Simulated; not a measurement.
```xyz
4
Lattice="3.7010 0.0000 0.0000 0.0000 3.7010 0.0000 0.0000 0.0000 3.7010" Properties=species:S:1:pos:R:3 pbc="T T T"
Ga    0.0000    0.0000    0.0000
Fe    0.0000    1.8505    1.8505
Fe    1.8505    0.0000    1.8505
Fe    1.8505    1.8505    0.0000
```

Space group Pm-3m; computed pressure about −6 GPa in this cell; spin-polarised.

Theory: DFT, PBE, PAW with the program's default frozen-core files, scalar-relativistic.

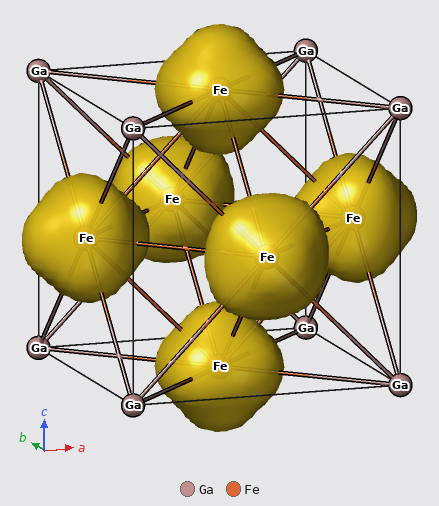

GaFe₃. Isosurfaces of the spin density (up minus down) at +0.2 (yellow) and −0.2 e/Å³ (cyan), seen slightly off an axis. Sticks mark near contacts.

Core electrons are frozen (PAW), and the valence fields are smoothed inside the atomic spheres.

> Which atoms carry the moments, and with what signs?

The spin density sits on Fe: +2.4 μB (×3) in one cell of 4 atoms, with smaller moments on other sites: Ga (up to −0.12 μB): parallel moments (a ferromagnetic arrangement) in this solution. The cell of the calculation (4 atoms) carries 7.0 μB of net spin moment. Only one sign reaches the isovalue.

Timing: the run behind this (4 atoms in its input) took 6.7 s of wall time on 2 threads of Arm Neoverse V2, with a peak memory of 0.4 GiB. Command: `dft run input.yaml --threads 2 --pin off --max-ram 6144MiB --backend cpu --events-out ev --progress --plain --runs-dir out`. The host was shared, and the program was a development build.
